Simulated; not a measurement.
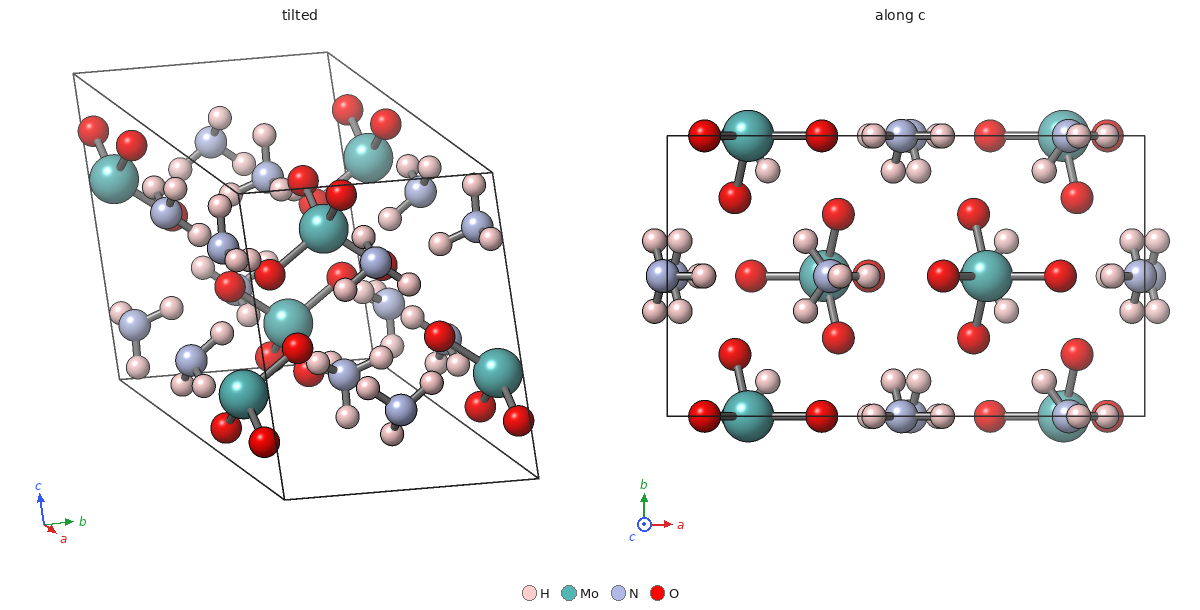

View slightly off an axis and along the c axis, drawn as a ball-and-stick model. The edges of the conventional unit cell are marked.

The lattice constants are a = 12.763 Å, b = 6.669 Å, c = 7.848 Å, α = 90.00°, β = 117.18°, γ = 90.00°.

Pairs joined by sticks: H–N up to 1.32 Å, Mo–O up to 2.27 Å (cut-off distances).

The composition is MoH$_{8}$N$_{2}$O$_{4}$.

Q: State the lattice type.

A: Base-centred monoclinic.

Q: How many neighbours does Mo have, and of what kind?

A: Each Mo has four O in a tetrahedral arrangement at about 1.8 Å.

Q: What are the neighbours of H?

A: One N at about 1.0 Å.

Q: What is the topology of the bonding, in broad terms?

A: The bonds build separate H4N and MoO4 groups.

The starting point was a structure listed in the Materials Project. Earlier steps of the study may have refined or changed the cell and positions. It was the input of a calculation with the program.

At this level of theory the cell isn't at rest (stretched, at -5 GPa and force components up to 1.1 eV/Å), so its distances can differ from those at equilibrium, the more so the softer the solid.

Timing: the run behind this (30 atoms in its input) took 70 s (wall time) on one thread (processor not recorded). Command: `dft run input.yaml --threads 1 --pin off --max-ram 3072MiB --backend cpu --events-out ev --progress --plain --runs-dir out`. The program was a development build.
